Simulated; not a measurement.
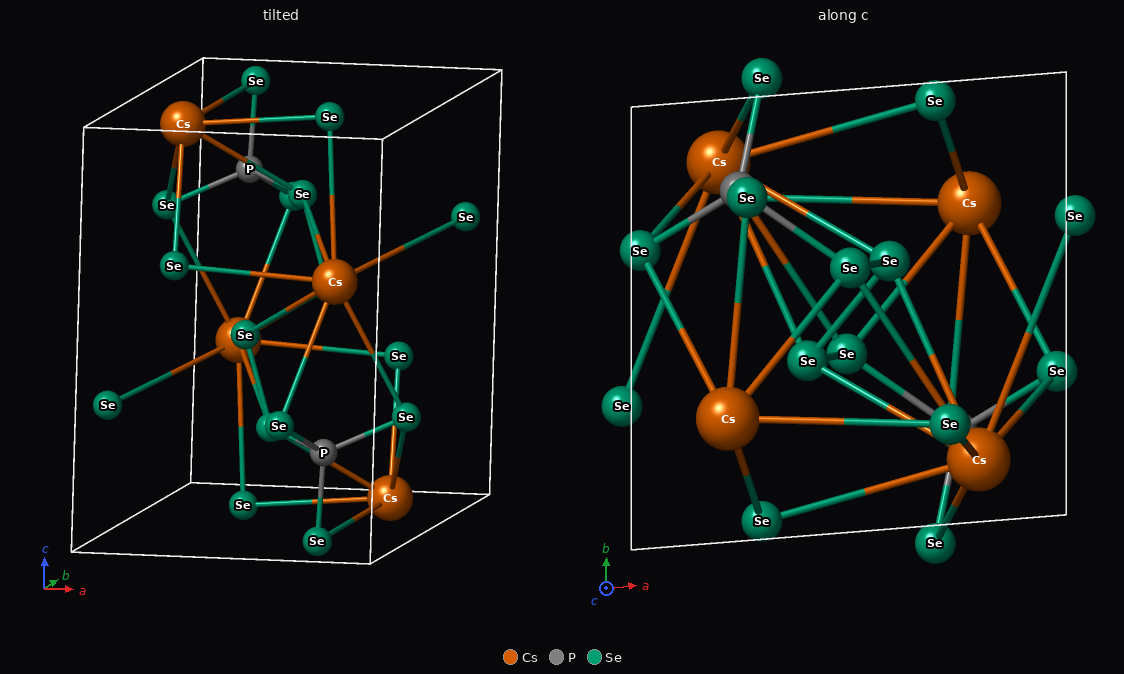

The figure gives a ball-and-stick picture of the atoms, viewed slightly off an axis and along the c axis. One conventional unit cell is framed, with atoms on its boundary repeated.

Cs2PSe5, space group P-1 (No. 2), a = 7.501 Å, b = 7.627 Å, c = 10.323 Å, α = 85.61°, β = 87.76°, γ = 85.23°. The cell started as a structure listed in the Materials Project. Earlier steps of the study may have refined or changed the cell and positions. An electronic-structure calculation with the program was run on it.

This one geometry was computed with an electronic-structure code (DFT, plane waves, PAW) at five levels of theory: PBE with spin-orbit coupling, r2SCAN, PBE, PBE0 and HSE06. It was relaxed beforehand with r2SCAN.

**How does the band gap change with the level of theory?**

PBE with spin-orbit coupling: a gap of 1.54 eV, indirect; PBE: a gap of 1.55 eV, indirect; r2SCAN: a gap of 1.82 eV, indirect; HSE06: a gap of 2.42 eV, indirect; PBE0: a gap of 3.12 eV, indirect.

**Collect the results in a table.**

| level | cutoff (eV) | k-mesh of the run's cell | gap (eV) | pressure (GPa) |
| --- | --- | --- | --- | --- |
| PBE with spin-orbit coupling | 420 | 4×4×4 | 1.54 | 1.0 |
| r2SCAN | 500 | 4×4×4 | 1.82 | 0.0 |
| PBE | 420 | 4×4×4 | 1.55 | 1.0 |
| PBE0 | 420 | 2×2×2 | 3.12 | -0.1 |
| HSE06 | 420 | 2×2×2 | 2.42 | 0.0 |

Gaps are taken on the k-mesh, the band path or extra points of each run.

Run times: 5 timed runs behind this (inputs of 16 atoms) needed 26 s to 4.3 min of wall time each (median 51 s), on one NVIDIA H100 GPU, with 2 threads of AMD EPYC 7R13 (Zen 3). Of these: r2SCAN single point, 26 s; PBE band structure, 32 s; HSE06 single point, 2.6 min; PBE0 single point, 4.3 min. Each time covers all that its run computed. The hosts were shared, and the program was a development build.
